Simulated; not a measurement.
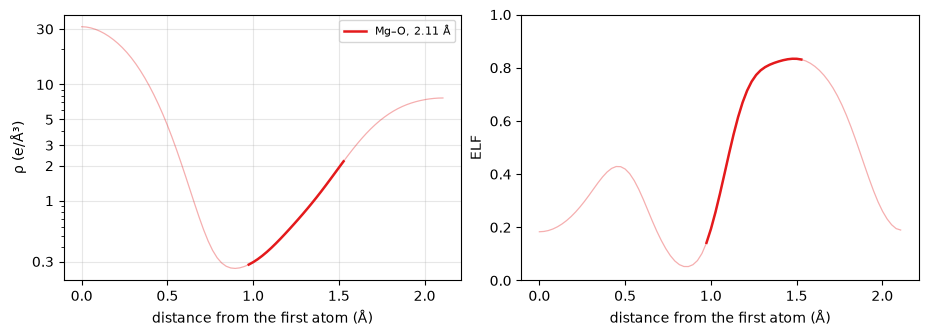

MgO. Valence charge density (pseudo) and ELF along straight lines between neighbouring atoms. Thin, pale parts lie inside the atomic spheres.

Space group Fm-3m.

Level of theory: DFT PBEsol, scalar-relativistic, plane waves, PAW.

The density is the valence pseudo-density of a PAW calculation; it isn't the true density close to the nuclei.

```xyz
8
Lattice="4.2142 0.0000 0.0000 0.0000 4.2142 0.0000 0.0000 0.0000 4.2142" Properties=species:S:1:pos:R:3 pbc="T T T"
Mg    0.0000    2.1071    2.1071
Mg    2.1071    0.0000    2.1071
Mg    2.1071    2.1071    0.0000
Mg    0.0000    0.0000    0.0000
O     2.1071    2.1071    2.1071
O     0.0000    0.0000    2.1071
O     0.0000    2.1071    0.0000
O     2.1071    0.0000    0.0000
```

What can be read from the curves?

Mg–O (2.11 Å): the density is about 0.34 e/Å³ at the midpoint; the ELF peaks at about 0.85 in the valence shell of O, 0.6 Å from its nucleus, and is about 0.35 at the midpoint: an ionic contact with no shared pair.

Time and hardware: a run of the PBEsol cell relaxation behind this (2 atoms in its input) took 16 s of wall time on one thread of AMD EPYC (Zen 3), with a peak memory of 0.3 GiB. The host was shared with other jobs. The program was a development build.
